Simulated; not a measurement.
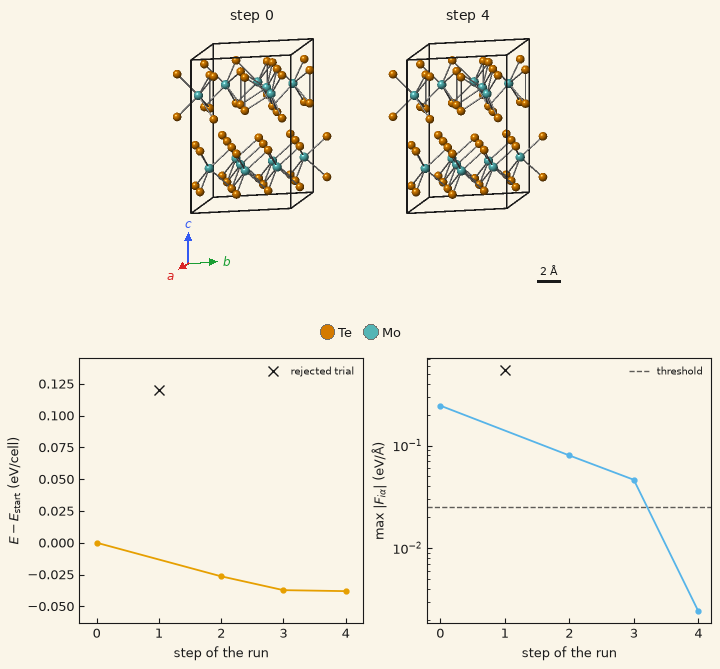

First and last geometry of a relaxation of a defect cell of composition Te₂₈Mo₁₃ (cell charge −1), with the history of the run. Style: ball-and-stick. Shown: the cell of the calculation, reduced to other axes, slightly off an axis. Lengths and directions refer to the drawn axes.

Case: Mo vacancy (site d), charge -1, atoms relaxed at the host's cell.

These are results of DFT PBE+D3(BJ), scalar-relativistic, plane waves, PAW, not measurements. Settings: plane-wave cutoff 420 eV; k-point mesh 2 × 2 × 2; occupations gaussian; smearing width 0.01 eV; collinear spin; atoms relaxed in a fixed cell; force threshold 0.025 eV/Å; at most 45 steps.

Question: Read the history and describe the run.

Answer: It converged. The largest moves, 0.042 Å, are those of Te atoms. Largest moves by element: Te 0.042 Å, Mo 0.040 Å. The cell doesn't change. Some distances before and after: Te–Te 2.961 → 3.031 Å, Mo–Mo 3.053 → 3.087 Å, Mo–Te 2.706 → 2.719 Å, Mo–Te 2.757 → 2.748 Å. After 3 accepted moves (4 points after the start) the energy has fallen by 38.1 meV per cell of the calculation. Largest force component: 0.25 eV/Å at the start, 0.0024 eV/Å at the end. The line search rejected the trial step at point 1 of the run, counted from 0. The run took 5 min on 4 threads of Intel(R) Xeon(R) 6975P-C (Granite Rapids), with other jobs on the host, peak memory 7 GiB.

Limits of the set-up: the cell is charged, on a uniform background, and energies carry no finite-size correction.
